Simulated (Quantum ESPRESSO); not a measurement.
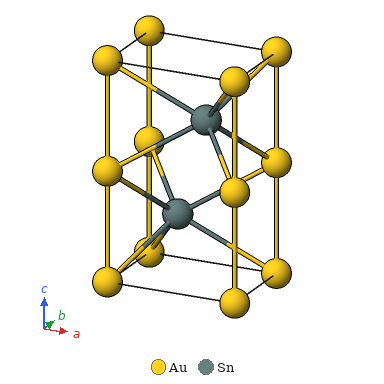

System: SnAu, space group P6_3/mmc (No. 194). The picture shows the conventional cell.

Input file:
```
&CONTROL
  calculation = 'scf'
  prefix = 'pwscf'
  outdir = './tmp'
  pseudo_dir = './pseudo'
  tstress = .true.
  disk_io = 'nowf'
/
&SYSTEM
  ibrav = 0
  nat = 4
  ntyp = 2
  ecutwfc = 70
  nbnd = 44
  input_dft = 'r2scan'
  occupations = 'smearing'
  smearing = 'fd'
  degauss = 0.00367493
  nosym = .true.
  nr1 = 48
  nr2 = 48
  nr3 = 60
/
&ELECTRONS
  conv_thr = 1d-08
  electron_maxstep = 120
  mixing_beta = 0.5
/
ATOMIC_SPECIES
Au   196.9666 Au_ONCV_PBE-1.2.upf
Sn   118.7100 Sn_ONCV_PBE-1.2.upf
CELL_PARAMETERS angstrom
   4.3140000000    0.0000000000    0.0000000000
  -2.1570000000    3.7360335919    0.0000000000
   0.0000000000    0.0000000000    5.5120000000
ATOMIC_POSITIONS crystal
Au     0.0000000000    0.0000000000    0.5000000000
Au     0.0000000000    0.0000000000    0.0000000000
Sn     0.6666666667    0.3333333333    0.7500000000
Sn     0.3333333333    0.6666666667    0.2500000000
K_POINTS automatic
3 3 2 0 0 0
```

Command:
```bash
OMP_NUM_THREADS=1 mpirun -n 2 pw.x -in pw.in > pw.out
```

Computed with Quantum ESPRESSO 7.5: plane-wave DFT, no spin polarisation; energies at scaled volumes of the given cell, shape and fractions fixed, counted from the fit's minimum, third-order Birch-Murnaghan fit. Level: r2SCAN.

- k mesh: 3×3×2
- occupations: Fermi–Dirac
- smearing width: 0.05 eV
- potentials: SG15 PBE 1.2
- wave cutoff: 952.4 eV
- density cutoff: 3810 eV

Describe the result: the energy and pressure against volume. The volume takes the values 20.88, 21.32, 21.77, 22.21, 22.65, 23.10, 23.54 Å³/atom.

A third-order Birch–Murnaghan fit gives V0 = 22.91 Å³/atom, B0 = 91.6 GPa and B′ = 5.8. The energy is 63.58 meV/atom at volume 20.88 Å³/atom and 4.67 meV/atom at 23.54 Å³/atom; the lowest computed point is at volume 23.10 Å³/atom (0.46 meV/atom), in a single well. The pressure falls from 11.04 GPa at volume 20.88 Å³/atom to −2.31 GPa at 23.54 Å³/atom, and changes sign near 22.90 Å³/atom.

| volume (Å³/atom) | energy (meV/atom) | pressure (GPa) |
| --- | --- | --- |
| 20.88 | 63.58 | 11.04 |
| 21.32 | 37.06 | 8.04 |
| 21.77 | 18.35 | 5.39 |
| 22.21 | 6.54 | 3.06 |
| 22.65 | 0.84 | 1.00 |
| 23.10 | 0.46 | −0.79 |
| 23.54 | 4.67 | −2.31 |

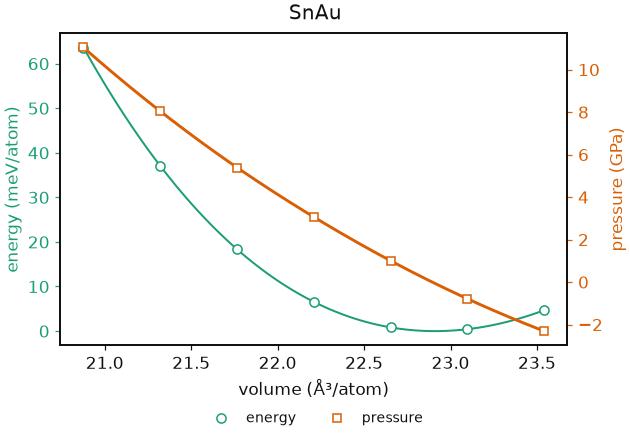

Caveats: coarse k mesh; potentials made for another functional; spin-orbit coupling left out, heavy elements; shape and atomic fractions are frozen while scaling, which makes layered, chain and framework solids too stiff.

Time and hardware: the r2SCAN equation of state behind this (4 atoms in its input) took 4.9 min (wall time) on 2 MPI ranks of Intel Xeon 6975P-C (Granite Rapids). The host was shared with other jobs.
